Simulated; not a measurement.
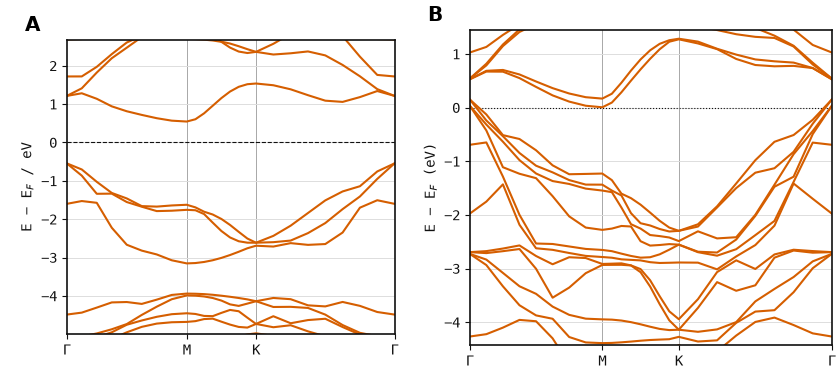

Two computed band structures (energies from the Fermi level, put mid-gap where there is a gap).

### Match each plot to its system.
1. TiS2 (slab), 6 atoms in the cell, bilayer, upper layer shifted by (0, 0); PBE+D3(BJ), the program
2. Zr2CO2 (slab), 5 atoms in the cell, M2XT2-fcc type, biaxial strain +0.020, atoms relaxed; PBE+D3(BJ), the program

A is 2 (Zr2CO2: gap 1.1 eV, path Γ–M–K–Γ); B is 1 (TiS2: metal, path Γ–M–K–Γ).

Run times: of two timed runs behind this (PBE+D3(BJ) relaxation; inputs of 5 to 6 atoms), the shorter took 38 s of wall time and the longer 2.4 min, on 1 to 2 threads (processor not recorded). The program was a development build.
